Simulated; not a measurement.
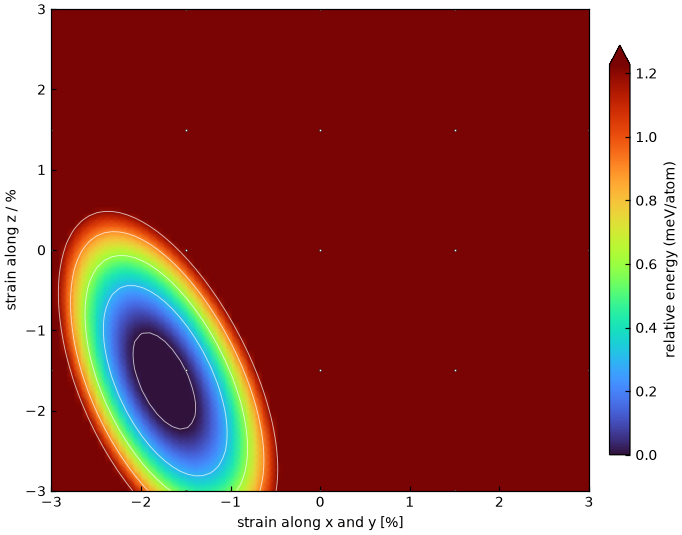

TlCl (Pm-3m, No. 221; 2 atoms in the cell). The cell is strained homogeneously, by one strain along x and y and another along z, with fractional coordinates fixed (x, y and z along the cube axes). Coordinates scanned: (1) strain along x and y; (2) strain along z. The grid has 5 × 5 points. All energies are given in meV/atom relative to the lowest grid point. The reference cell is the one listed in the database, not relaxed at this level. Computed with DFT PBEsol, scalar-relativistic, plane waves, PAW. Settings: cutoff 420 eV, k-mesh 8×8×8, gaussian smearing 0.05 eV, no spin polarisation.

Drawn: a smooth colour map with a few white contour lines, dots at the grid points, one colour for all values above the top of the scale. Between grid points the surface is interpolated.

Q: Estimate the clamped-ion elastic constants that this map fixes.

A: With the cell volume of 56.4 Å³, the curvatures of the interpolated surface at its minimum give C₁₁ + C₂₂ + 2C₁₂ ≈ 136 GPa, C₃₃ ≈ 47 GPa and C₁₃ + C₂₃ ≈ 42 GPa (clamped ions, Cartesian axes of the cell). A stretch of 1 % along z with free sides (kept equal in x and y) would change the in-plane lengths by about −0.31 %.
